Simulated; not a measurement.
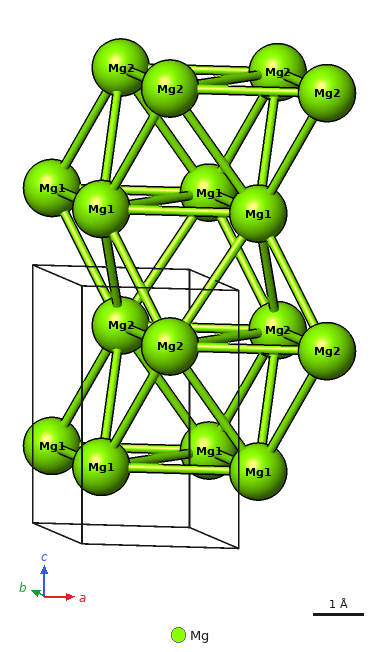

This is a symmetric starting cell of Mg. Style: ball-and-stick. Shown: the cell of the calculation, repeated 2 × 2 × 2 with one cell outlined, slightly off an axis.

The calculation used DFT PBE, scalar-relativistic, plane waves, PAW. Set-up: plane-wave cutoff 420 eV; k-point mesh 15 × 15 × 8; occupations gaussian; smearing width 0.1 eV; no spin polarisation.

The variant: The cell is strained by +2.0 % along c and −4.0 % across it (volume −5.9 %), the atoms keeping their fractional coordinates. No relaxation follows. The starting cell wasn't computed here and needn't be at equilibrium, so the pressure needn't be due to the change alone.

Q: What is the effect?

A: Some distances before and after: Mg–Mg 3.209 → 3.082 Å. The space group stays P6_3/mmc (No. 194). The pressure is 2.2 GPa (not all of it need come from the change, since the unchanged cell can be under pressure at this level too). The principal stresses (compression positive) are −0.2 GPa along c and 3.3 GPa across it. All forces vanish by symmetry.

Drawn alike, the variant:

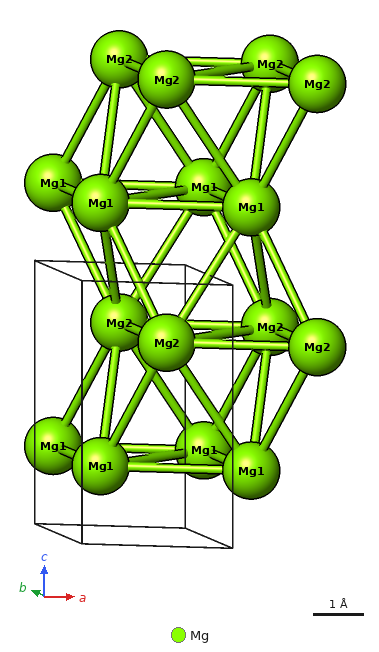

Time and hardware: the PBE single point behind this (2 atoms in its input) took 11 s of wall time on one thread (processor not recorded). Command: `dft run input.yaml --threads 1 --pin off --max-ram 1331MiB --backend cpu --events-out ev --progress --plain --runs-dir out`. The program was a development build.
